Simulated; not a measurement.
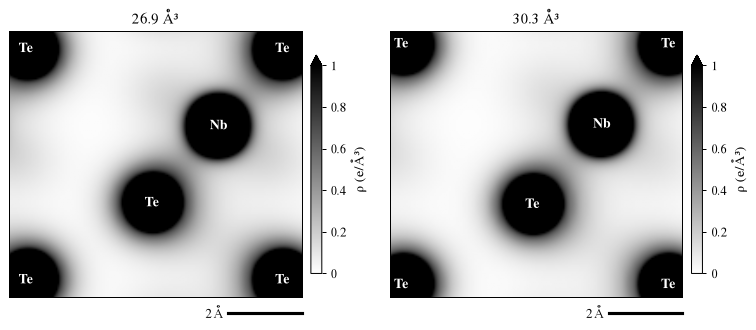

NbTe2. The valence electron density of cells scaled evenly to different volumes (given per atom above each panel), on the (110) plane of each (indices in the axes of the cell below), at one length scale and on one colour scale.

A structure from a database of computed crystals, not necessarily the ambient phase.

The calculation used Kohn-Sham DFT of a periodic cell, r2SCAN, built-in PAW.

Core electrons are frozen (PAW), and the valence fields are smoothed inside the atomic spheres.

The largest cell:

```cif
data_structure
_symmetry_space_group_name_H-M 'P 1'
_symmetry_Int_Tables_number 1
_cell_length_a 3.7934
_cell_length_b 3.7934
_cell_length_c 7.2885
_cell_angle_alpha 90.000
_cell_angle_beta 90.000
_cell_angle_gamma 120.000
_cell_volume 90.83
loop_
_atom_site_label
_atom_site_type_symbol
_atom_site_fract_x
_atom_site_fract_y
_atom_site_fract_z
_atom_site_occupancy
Te1 Te 0.33333 0.66667 0.25437 1
Te2 Te 0.66667 0.33333 0.74563 1
Nb1 Nb 0.00000 0.00000 0.00000 1
```

| volume (Å³/atom) | Nb–Te contact in the plane (Å) | ρ at its midpoint (e/Å³) | pressure (GPa) | 
| --- | --- | --- | --- |
| 26.85 | 2.757 | 0.413 | 4.8 | 
| 28.56 | 2.814 | ? | ? | 
| 30.28 | 2.869 | 0.356 | −4.5 | 

Question: What values belong in the row with question marks?

Answer: Over the known rows ln ρ falls by 1.33 per Å of Nb–Te distance (the line through the two), which gives 0.383 e/Å³ at 2.814 Å; the calculation gives 0.383 e/Å³. For the pressure, a straight line in volume between the neighbouring rows gives 0.2 GPa; the calculation gives −0.6, lower because pressure rises ever faster on compression.

Cost: 3 timed runs behind this (r2SCAN single point; inputs of 3 atoms) needed 4.7 to 6.2 s of wall time each, on 2 threads of AMD EPYC 7R13 (Zen 3). Launch command: `dft run input.yaml --threads 2 --pin off --max-ram 5632MiB --backend cpu --events-out ev --progress --plain --runs-dir out`. The hosts were shared, and the program was a development build.
